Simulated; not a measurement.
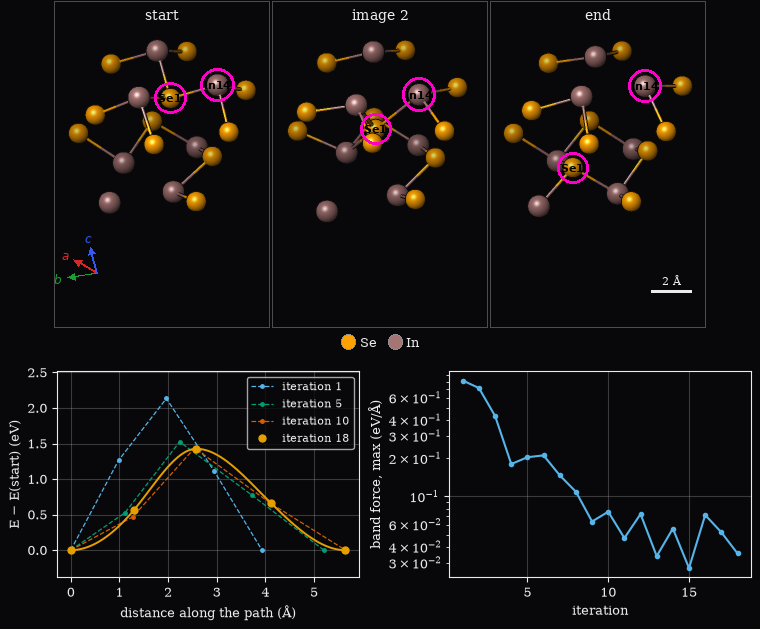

NEB run on a defect cell of composition In8Se7 with a Se vacancy (15 atoms in the cell). Images are numbered from 0 (start) to 4 (end). The plot follows the band through its iterations. Style: ball-and-stick. Shown: the atoms within 5.0 Å of the middle of the path, from a free direction. The atoms that move most are ringed. Bonds to atoms that aren't drawn are left out.

All numbers below come from DFT, PAW plane waves, PBE. Settings: plane-wave cutoff 420 eV; k-point mesh 2 × 2 × 2; cold smearing 0.15 eV; 3 movable images; climbing image; force threshold 0.05 eV/Å; iteration limit 40.

Question: Judge this run.

Answer: The run is converged, with reservations. The band converged in 18 iterations. The largest component of the band force went from 0.82 to 0.036 eV/Å. The climbing image converged on the top of the path. Its curvatures weren't checked. The first iteration put the highest image at 2.13 eV. The two ends have nearly the same energy, and the highest point, image 2, lies 1.43 eV above the start.

Limits of the set-up: the periodic images lie only 8.0 Å apart, so the values are limited by the cell's size.

Timing: the run behind this (15 atoms in its input) took 11 min of wall time on 4 threads of Arm Neoverse V1, with a peak memory of 2.5 GiB. The command was `dft run input.yaml --threads 4 --pin off --max-ram 8192MiB --backend cpu --events-out ev --progress --plain --runs-dir out`. The host was shared, so the time is rough. The program was a development build.
